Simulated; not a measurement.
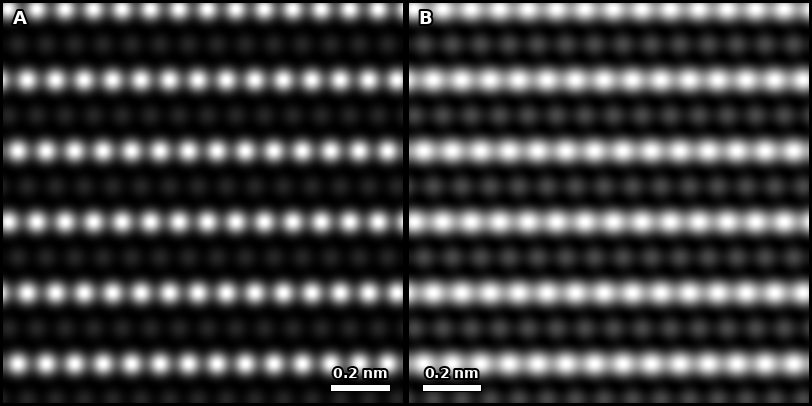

Two simulated images of the same area of MgZnO$_{2}$ (R-3m, No. 166) along [201], with a probe of 0.66 Å. One is incoherent Z contrast (Z^1.7 per atom), the other the projected potential of neutral atoms blurred by the probe (iDPC-like, thin sample). Brightness is counted from the darkest point of the image. Model: the input geometry of an electronic-structure calculation (not necessarily at equilibrium).

Which panel is which, and how can one tell?

A is the Z-contrast image and B the potential image. The columns of 2 O per repeat reach about 14 % of the brightest peak (1 Zn + 1 Mg) in A but about 28 % in B, mainly since the potential grows much more slowly with atomic number.

The PBEsol single point behind this (4 atoms in its input) took 8.8 s on one thread (processor not recorded). The program was a development build.
